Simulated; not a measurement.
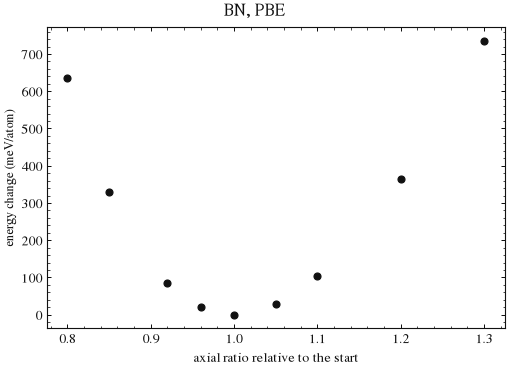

The figure shows the energy change against relative axial ratio for BN, space group P6_3mc (No. 186).

The given structure:
```yaml
crystal:
  lattice:
    - [2.55458, 0.00000, 0.00000]
    - [-1.27729, 2.21233, 0.00000]
    - [0.00000, 0.00000, 4.22451]
  atoms:
    - { symbol: B, position: [0.66667, 0.33333, 0.99981] }
    - { symbol: B, position: [0.33333, 0.66667, 0.49981] }
    - { symbol: N, position: [0.66667, 0.33333, 0.62519] }
    - { symbol: N, position: [0.33333, 0.66667, 0.12519] }
```

Calculation: deformation of a crystal at fixed volume, lengths along the axis scaled against those across it, fractional coordinates fixed, by plane-wave density functional theory with PAW datasets, free energies less that of the undisturbed cell, pressure positive in compression; scalar-relativistic. Level: PBE, no spin polarisation.

wave cutoff 420 eV; k mesh 12×12×6; occupations Gaussian; smearing width 0.05 eV; k shift (0, 0, 0) (mesh steps); start relaxed; path axial; axis direction (0, 0, 1) (Cartesian unit vector).

From this curve and the settings, what does the calculation give for the pressure and gap on the k mesh at the same points?

The pressure goes from 28.4 GPa at relative axial ratio 0.80 to 29.0 GPa at 1.30, not monotonically, with a low of 0.0 GPa at 1.00. The gap on the k mesh stays open and runs from 4.225 eV at relative axial ratio 0.80 to 0.312 eV at 1.30, with its largest value, 5.485 eV, at 0.92.

| axial ratio relative to the start | pressure (GPa) | gap on the k mesh (eV) |
| --- | --- | --- |
| 0.80 | 28.4 | 4.225 |
| 0.85 | 14.8 | 4.910 |
| 0.92 | 3.9 | 5.485 |
| 0.96 | 1.0 | 5.360 |
| 1.00 | 0.0 | 5.227 |
| 1.05 | 1.0 | 5.046 |
| 1.10 | 4.0 | 4.848 |
| 1.20 | 14.5 | 2.711 |
| 1.30 | 29.0 | 0.312 |

Limits of the calculation: the atomic fractions, and in a volume scan the shape, are frozen while scaling, which makes layered, chain and framework solids too stiff.

Timing: 9 of the runs behind this (PBE single point; inputs of 4 atoms) took 2.7 to 3.9 s of wall time each (median 2.9 s), on one thread of Arm Neoverse V1. Launch command: `dft run input.yaml --threads 1 --pin off --max-ram 2560MiB --backend cpu --events-out ev --progress --plain --runs-dir out`. The hosts were shared, so the times are rough. The program was a development build.
